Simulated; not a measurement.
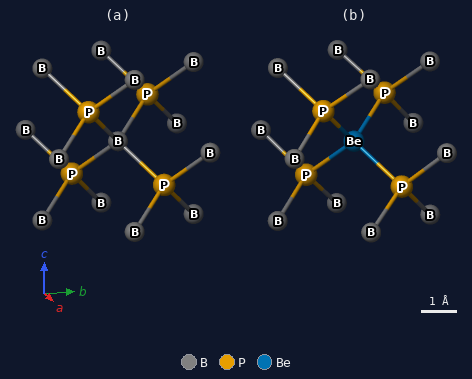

Left: perfect BP. Right: the same region with one point defect, after relaxing the atoms in a supercell of 32 sites. Style: ball-and-stick. Shown: the atoms within 3.3 Å of one point, slightly off an axis.

Computed with DFT PBE, scalar-relativistic, plane waves, PAW. Settings: plane-wave cutoff 420 eV; k-point mesh 2 × 2 × 2; occupations gaussian; smearing width 0.01 eV; mesh shifted by (0.5, 0.5, 0.5); no spin polarisation. The cell is small and the k-mesh coarse, so the numbers are rough. A uniform background neutralises the charged cell. The axes drawn are those of the host's conventional cell.

Q: What kind of defect was made?

A: A boron atom is replaced by beryllium.

The charge state of the cell is −1.

Q: What does the relaxation do around it?

A: In the host the B atom has 4 P at 1.97 Å; the Be atom ends with 4 P at 2.04 Å. Of the host's atoms, a phosphorus atom moves furthest from its site, by 0.07 Å.

Wall times with 32 atoms in the input, where recorded: PBE single point, 1.7 s on 4 threads of Arm Neoverse V2; PBE relaxation, 11 s on 4 threads of Arm Neoverse V1. This isn't a like-for-like benchmark. The machines were shared, so the times are rough. The program was a development build.
